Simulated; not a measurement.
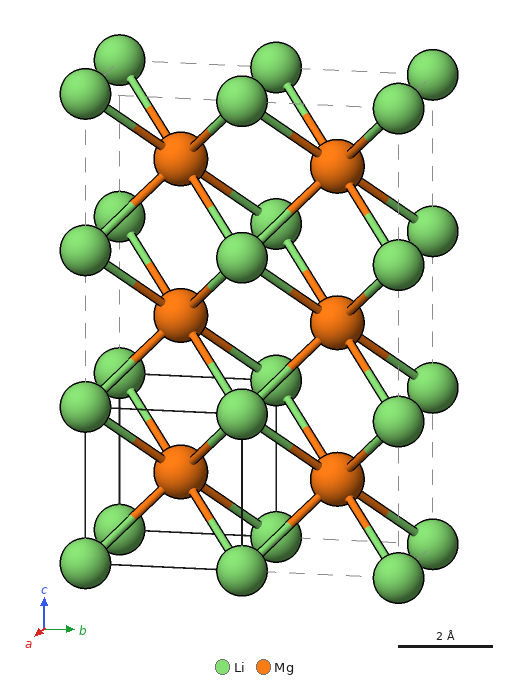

This ball-and-stick model is shown slightly off an axis. Shown are 1×2×3 repeats of the simulation cell, one of them outlined in solid lines.

Input used:
```yaml
crystal:
  lattice:
    - [3.415326, 0.0, 0.0]
    - [0.0, 3.415326, 0.0]
    - [0.0, 0.0, 3.415326]
  atoms:
    - { symbol: Li, position: [0.0, 0.0, 0.0] }
    - { symbol: Mg, position: [0.5, 0.5, 0.5] }
basis:
  ecutwfc: 420
kpoints:
  mp_grid: { grid: [14, 14, 14] }
hamiltonian:
  xc: lda
scf:
  occupations: { method: gaussian, width: 0.15 }
output:
  forces: true
  stress: true
  eigenvalues: true
```

Computational set-up: unnamed code, DFT LDA, scalar-relativistic, plane waves, PAW, wavefunction cutoff 420 eV, a 14×14×14 k-point grid, Gaussian smearing of 0.15 eV, no spin polarisation.

**How large a gap does the method give, if there is one?**

No gap: in this calculation bands cross the Fermi level.

**What is the computed pressure?**

The computed pressure is -1.3 GPa (stretched: it would shrink).

The structure was taken from a structure listed in the Materials Project. Earlier steps of the study may have refined or changed the cell and positions. It went into a calculation with the program.

Cost: the LDA single point behind this (2 atoms in its input) took 2.7 s on one thread (processor not recorded). The program was a development build.
